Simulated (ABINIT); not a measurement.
## Run report: Mo$_{2}$C, optical-spectrum calculation (part 2 of 2)

Mo$_{2}$C (P-3m1, 3 atoms in the cell); Kohn-Sham DFT of a periodic cell, LDA, PseudoDojo NC SR LDA v0.4.1 standard, no spin polarisation (ABINIT 10.8.3); cutoff 952.4 eV, 12×12×8 k-mesh, fermi-dirac of 0.05 eV. The structure derives from a Materials Project entry.

Geometry of the input (Å; fractional positions):
```
3.0560  0.0000  0.0000
-1.5280  2.6466  0.0000
0.0000  0.0000  4.6390
Mo 0.6667  0.3333  0.7502
Mo 0.3333  0.6667  0.2498
C  0.0000  0.0000  0.5000
```

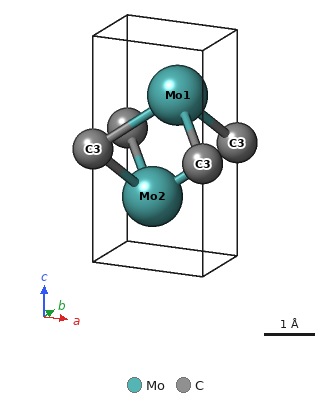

The structure (ball-and-stick view of the cell of the calculation, seen slightly off an axis; atoms are numbered from 1 in the order of the input).

### Output, continued
```
--- !ResultsGS
iteration_state: {dtset: 1, }
comment   : Summary of ground state results
lattice_vectors:
- [  5.7750970,   0.0000000,   0.0000000, ]
- [ -2.8875485,   5.0013807,   0.0000000, ]
- [  0.0000000,   0.0000000,   8.7663580, ]
lattice_lengths: [   5.77510,    5.77510,    8.76636, ]
lattice_angles: [ 90.000,  90.000, 120.000, ] # degrees, (23, 13, 12)
lattice_volume:   2.5320273E+02
convergence: {deltae: -4.832E-13, res2:  1.649E-13, residm:  3.398E-04, diffor: null, }
etotal    :  -1.46784702E+02
entropy   :   0.00000000E+00
fermie    :   5.86364277E-01
cartesian_stress_tensor: # hartree/bohr^3
- [  3.86137515E-04,  -1.83981356E-13,   0.00000000E+00, ]
- [ -1.83981356E-13,   3.86137515E-04,   0.00000000E+00, ]
- [  0.00000000E+00,   0.00000000E+00,   3.57096814E-04, ]
pressure_GPa:  -1.1076E+01
xred      :
- [  6.6667E-01,   3.3333E-01,   7.5023E-01, Mo]
- [  3.3333E-01,   6.6667E-01,   2.4977E-01, Mo]
- [  0.0000E+00,   0.0000E+00,   5.0000E-01,  C]
cartesian_forces: # hartree/bohr
- [  1.24333623E-28,  -3.58920253E-29,  -4.51744526E-03, ]
- [ -1.08791920E-28,   1.52541107E-28,   4.51744526E-03, ]
- [ -1.55417028E-29,  -1.16649082E-28,  -0.00000000E+00, ]
force_length_stats: {min:   1.17679875E-28, max:   4.51744526E-03, mean:   3.01163018E-03, }
...

 Integrated electronic density in atomic spheres:
 ------------------------------------------------
 Atom  Sphere_radius  Integrated_density
    1        2.00000         10.51622019
    2        2.00000         10.51622019
    3        2.00000          4.18416748
================================================================================

 ----iterations are completed or convergence reached----

 Mean square residual over all n,k,spin=   43.913E-08; max=  33.976E-05
 reduced coordinates (array xred) for    3 atoms
       0.666666666667      0.333333333333      0.750231570000
       0.333333333333      0.666666666667      0.249768430000
       0.000000000000      0.000000000000      0.500000000000
 rms dE/dt=  1.8668E-02; max dE/dt=  3.9602E-02; dE/dt below (all hartree)
    1      -0.000000000000      0.000000000000      0.039601542198
    2       0.000000000000     -0.000000000000     -0.039601542198
    3       0.000000000000      0.000000000000      0.000000000000

 cartesian coordinates (angstrom) at end:
    1      1.52802484978057     0.88220555833145     3.48029187839389
    2      0.00000000001764     1.76441111666290     1.15866496848192
    3      0.00000000000000     0.00000000000000     2.31947842343790

 cartesian forces (hartree/bohr) at end:
    1      0.00000000000000    -0.00000000000000    -0.00451744526303
    2     -0.00000000000000     0.00000000000000     0.00451744526303
    3     -0.00000000000000    -0.00000000000000    -0.00000000000000
 frms,max,avg= 2.1295441E-03 4.5174453E-03   0.000E+00  0.000E+00  0.000E+00 h/b

 cartesian forces (eV/Angstrom) at end:
    1      0.00000000000000    -0.00000000000000    -0.23229637529376
    2     -0.00000000000000     0.00000000000000     0.23229637529376
    3     -0.00000000000000    -0.00000000000000    -0.00000000000000
 frms,max,avg= 1.0950556E-01 2.3229638E-01   0.000E+00  0.000E+00  0.000E+00 e/A
 length scales=  1.000000000000  1.000000000000  1.000000000000 bohr
              =  0.529177210544  0.529177210544  0.529177210544 angstroms
 Fermi (or HOMO) energy (hartree) =   0.58636   Average Vxc (hartree)=  -0.50309
 Eigenvalues (hartree) for nkpt= 124  k points:
 kpt#   1, nband= 20, wtk=  0.00174, kpt=  0.0000  0.0000  0.0625 (reduced coord)
  -1.67295   -1.66695   -0.73975   -0.71379   -0.71379   -0.70840   -0.70840   -0.70290
   0.11021    0.31855    0.39992    0.39992    0.49545    0.53602    0.53687    0.53687
   0.54796    0.54796    0.60677    0.60677
      occupation numbers for kpt#   1
   2.00000    2.00000    2.00000    2.00000    2.00000    2.00000    2.00000    2.00000
   2.00000    2.00000    2.00000    2.00000    2.00000    2.00000    2.00000    2.00000
   2.00000    2.00000    0.00003    0.00003
 prteigrs : prtvol=0 or 1, do not print more k-points.

--- !EnergyTerms
iteration_state     : {dtset: 1, }
comment             : Components of total free energy in Hartree
kinetic             :  4.84882586066478E+01
hartree             :  1.99215801682047E+01
xc                  : -2.26570724305002E+01
Ewald energy        : -1.23705848315442E+02
psp_core            :  4.56197793008849E+00
local_psp           : -9.03852615025144E+01
non_local_psp       :  1.69921837161590E+01
internal            : -1.46784181827357E+02
'-kT*entropy'       : -5.20205342302915E-04
total_energy        : -1.46784702032699E+02
total_energy_eV     : -3.99421522201301E+03
band_energy         : -8.76129688940768E+00
...

 Cartesian components of stress tensor (hartree/bohr^3)
  sigma(1 1)=  3.86137515E-04  sigma(3 2)=  0.00000000E+00
  sigma(2 2)=  3.86137515E-04  sigma(3 1)=  0.00000000E+00
  sigma(3 3)=  3.57096814E-04  sigma(2 1)= -1.83981356E-13

-Cartesian components of stress tensor (GPa)         [Pressure= -1.1076E+01 GPa]
- sigma(1 1)=  1.13605579E+01  sigma(3 2)=  0.00000000E+00
- sigma(2 2)=  1.13605579E+01  sigma(3 1)=  0.00000000E+00
- sigma(3 3)=  1.05061510E+01  sigma(2 1)= -5.41291837E-09

================================================================================
== DATASET  2 ==================================================================

--- !DatasetInfo
iteration_state: {dtset: 2, }
dimensions: {natom: 3, nkpt: 124, mband: 28, nsppol: 1, nspinor: 1, nspden: 1, mpw: 2537, }
cutoff_energies: {ecut:  35.0, pawecutdg:  -1.0, }
electrons: {nelect:   3.20000000E+01, charge:   0.00000000E+00, occopt:   3.00000000E+00, tsmear:   1.83747000E-03, }
meta: {optdriver: 0, ionmov: 0, optcell: 0, iscf: -3, paral_kgb: 0, }
...

 mkfilename : getden/=0, take file _DEN from output of DATASET   1.

 Exchange-correlation functional for the present dataset will be:
  LDA: Perdew-Wang 92 LSD fit to Ceperley-Alder data - ixc=7
  J.P.Perdew and Y.Wang, PRB 45, 13244 (1992)

 Real(R)+Recip(G) space primitive vectors, cartesian coordinates (Bohr,Bohr^-1):
 R(1)=  5.7750970  0.0000000  0.0000000  G(1)=  0.1731573  0.0999724  0.0000000
 R(2)= -2.8875485  5.0013807  0.0000000  G(2)=  0.0000000  0.1999448  0.0000000
 R(3)=  0.0000000  0.0000000  8.7663580  G(3)=  0.0000000  0.0000000  0.1140725
 Unit cell volume ucvol=  2.5320273E+02 bohr^3
 Angles (23,13,12)=  9.00000000E+01  9.00000000E+01  1.20000000E+02 degrees

 getcut: wavevector=  0.0000  0.0000  0.0000  ngfft=  32  32  48
         ecut(hartree)=     35.000   => boxcut(ratio)=   2.05600
--------------------------------------------------------------------------------

================================================================================

--- !BeginCycle
iteration_state: {dtset: 2, }
solver: {iscf: -3, nstep: 120, nline: 4, wfoptalg: 0, }
tolerances: {tolwfr: 1.00E-12, }
...

     iter   Etot(hartree)      deltaE(h)  residm     vres2
 Non-SCF case, kpt    1 (  0.00000  0.00000  0.06250), residuals and eigenvalues=
  2.75E-13  3.25E-13  5.21E-13  6.07E-13  3.48E-13  6.58E-13  6.03E-13  2.80E-13
  2.61E-13  6.12E-13  5.63E-13  2.38E-13  1.87E-13  8.38E-13  3.92E-13  4.58E-13
  9.48E-13  5.67E-13  4.05E-13  3.18E-13  7.79E-13  4.75E-13  7.65E-13  7.10E-13
  3.94E-12  6.43E-11  8.66E-09  4.94E-05
 -1.6730E+00 -1.6670E+00 -7.3975E-01 -7.1379E-01 -7.1379E-01 -7.0840E-01
 -7.0840E-01 -7.0290E-01  1.1021E-01  3.1855E-01  3.9992E-01  3.9992E-01
  4.9545E-01  5.3602E-01  5.3687E-01  5.3687E-01  5.4796E-01  5.4796E-01
  6.0677E-01  6.0677E-01  6.6194E-01  8.3414E-01  8.3414E-01  8.6638E-01
  1.0058E+00  1.0974E+00  1.1827E+00  1.1828E+00
 prteigrs : prtvol=0 or 1, do not print more k-points.

--- !ResultsGS
iteration_state: {dtset: 2, }
comment   : Summary of ground state results
lattice_vectors:
- [  5.7750970,   0.0000000,   0.0000000, ]
- [ -2.8875485,   5.0013807,   0.0000000, ]
- [  0.0000000,   0.0000000,   8.7663580, ]
lattice_lengths: [   5.77510,    5.77510,    8.76636, ]
lattice_angles: [ 90.000,  90.000, 120.000, ] # degrees, (23, 13, 12)
lattice_volume:   2.5320273E+02
convergence: {deltae:  0.000E+00, res2:  0.000E+00, residm:  9.992E-13, diffor:  0.000E+00, }
etotal    :  -1.46784702E+02
entropy   :   0.00000000E+00
fermie    :   5.86364278E-01
cartesian_stress_tensor: null
pressure_GPa: null
xred      :
- [  6.6667E-01,   3.3333E-01,   7.5023E-01, Mo]
- [  3.3333E-01,   6.6667E-01,   2.4977E-01, Mo]
- [  0.0000E+00,   0.0000E+00,   5.0000E-01,  C]
cartesian_forces: null
force_length_stats: {min: null, max: null, mean: null, }
...

 Integrated electronic density in atomic spheres:
 ------------------------------------------------
 Atom  Sphere_radius  Integrated_density
    1        2.00000         10.51622017
    2        2.00000         10.51622017
    3        2.00000          4.18416749
================================================================================

 ----iterations are completed or convergence reached----

 Mean square residual over all n,k,spin=   45.092E-14; max=  99.922E-14
 reduced coordinates (array xred) for    3 atoms
       0.666666666667      0.333333333333      0.750231570000
       0.333333333333      0.666666666667      0.249768430000
       0.000000000000      0.000000000000      0.500000000000

 cartesian coordinates (angstrom) at end:
    1      1.52802484978057     0.88220555833145     3.48029187839389
    2      0.00000000001764     1.76441111666290     1.15866496848192
    3      0.00000000000000     0.00000000000000     2.31947842343790
 length scales=  1.000000000000  1.000000000000  1.000000000000 bohr
              =  0.529177210544  0.529177210544  0.529177210544 angstroms
 Eigenvalues (hartree) for nkpt= 124  k points:
 kpt#   1, nband= 28, wtk=  0.00174, kpt=  0.0000  0.0000  0.0625 (reduced coord)
  -1.67295   -1.66695   -0.73975   -0.71379   -0.71379   -0.70840   -0.70840   -0.70290
   0.11021    0.31855    0.39992    0.39992    0.49545    0.53602    0.53687    0.53687
   0.54796    0.54796    0.60677    0.60677    0.66194    0.83414    0.83414    0.86638
   1.00577    1.09739    1.18271    1.18282
      occupation numbers for kpt#   1
   2.00000    2.00000    2.00000    2.00000    2.00000    2.00000    2.00000    2.00000
   2.00000    2.00000    2.00000    2.00000    2.00000    2.00000    2.00000    2.00000
   2.00000    2.00000    0.00003    0.00003    0.00000    0.00000    0.00000    0.00000
   0.00000    0.00000    0.00000    0.00000
 prteigrs : prtvol=0 or 1, do not print more k-points.

--- !EnergyTerms
iteration_state     : {dtset: 2, }
comment             : Components of total free energy in Hartree
kinetic             :  4.84882584563685E+01
hartree             :  1.99215801682047E+01
xc                  : -2.26570724305002E+01
Ewald energy        : -1.23705848315442E+02
psp_core            :  4.56197793008849E+00
local_psp           : -9.03852615025144E+01
non_local_psp       :  1.69921837827666E+01
internal            : -1.46784181911028E+02
'-kT*entropy'       : -5.20205343151110E-04
total_energy        : -1.46784702116372E+02
...

--- !EnergyTermsDC
iteration_state     : {dtset: 2, }
comment             : '"Double-counting" decomposition of free energy'
band_energy         : -8.76129686577717E+00
Ewald energy        : -1.23705848315442E+02
psp_core            :  4.56197793008849E+00
xc_dc               : -1.88790145762314E+01
internal            : -1.46784181827362E+02
'-kT*entropy'       : -5.20205343151110E-04
total_energy_dc     : -1.46784702032705E+02
...

================================================================================
== DATASET  3 ==================================================================

--- !DatasetInfo
iteration_state: {dtset: 3, }
dimensions: {natom: 3, nkpt: 124, mband: 24, nsppol: 1, nspinor: 1, nspden: 1, mpw: 2537, }
cutoff_energies: {ecut:  35.0, pawecutdg:  -1.0, }
electrons: {nelect:   3.20000000E+01, charge:   0.00000000E+00, occopt:   3.00000000E+00, tsmear:   1.83747000E-03, }
meta: {optdriver: 8, wfk_task: 7, }
...

 mkfilename : getwfk/=0, take file _WFK from output of DATASET   2.

 Exchange-correlation functional for the present dataset will be:
  LDA: Perdew-Wang 92 LSD fit to Ceperley-Alder data - ixc=7
  J.P.Perdew and Y.Wang, PRB 45, 13244 (1992)

--------------------------------------------------------------------------------

 Computation of velocity matrix elements (DDK)

 Parameters extracted from the Abinit header:
    ecut:     35.0
    nkpt:    1152
    mband:   28
    nsppol:  1
    nspinor: 1
    useylm:  0
    inclvkb: 2
    bmin: 1, bmax: 28
    Computing diagonal and off-diagonal matrix elements
    Between band index bmin: 1, bmax: 28

== END DATASET(S) ==============================================================
================================================================================

 -outvars: echo values of variables after computation  --------
            acell      1.0000000000E+00  1.0000000000E+00  1.0000000000E+00 Bohr
           etotal1    -1.4678470203E+02
           etotal2    -1.4678470203E+02
           etotal3     0.0000000000E+00
            fcart1     1.2433362266E-28 -3.5892025258E-29 -4.5174452630E-03
                      -1.0879191983E-28  1.5254110734E-28  4.5174452630E-03
                      -1.5541702833E-29 -1.1664908209E-28 -0.0000000000E+00
            fcart3     0.0000000000E+00  0.0000000000E+00  0.0000000000E+00
                       0.0000000000E+00  0.0000000000E+00  0.0000000000E+00
                       0.0000000000E+00  0.0000000000E+00  0.0000000000E+00
            rprim      5.7750969593E+00  0.0000000000E+00  0.0000000000E+00
                      -2.8875484796E+00  5.0013806760E+00  0.0000000000E+00
                       0.0000000000E+00  0.0000000000E+00  8.7663579505E+00
           strten1     3.8613751487E-04  3.8613751540E-04  3.5709681420E-04
                       0.0000000000E+00  0.0000000000E+00 -1.8398135598E-13
           strten3     0.0000000000E+00  0.0000000000E+00  0.0000000000E+00
                       0.0000000000E+00  0.0000000000E+00  0.0000000000E+00
           xangst      1.5280248498E+00  8.8220555833E-01  3.4802918784E+00
                       1.7639224430E-11  1.7644111167E+00  1.1586649685E+00
                       0.0000000000E+00  0.0000000000E+00  2.3194784234E+00
             xred      6.6666666667E-01  3.3333333333E-01  7.5023157000E-01
                       3.3333333333E-01  6.6666666667E-01  2.4976843000E-01
                       0.0000000000E+00  0.0000000000E+00  5.0000000000E-01
 Calculation completed.
```

### Results in brief

```csv
quantity,value
outcome,converged
space group (tolerance 0.01 Å),P-3m1 (164)
electrons treated,32
free energy,−3994.2152 eV
Fermi energy of the self-consistent step,15.956 eV
pressure,−11.08 GPa
largest force (length of the vector),0.232 eV/Å
hardware,"1 thread of AMD EPYC (Zen 3), 32 GiB of memory available, shared host"
wall time,9.8 min
peak memory,1.4 GiB
```

Points of doubt noted for this run: no intraband term. The cell is under a tension of 11.1 GPa at this level, so it is not at its volume of zero pressure.
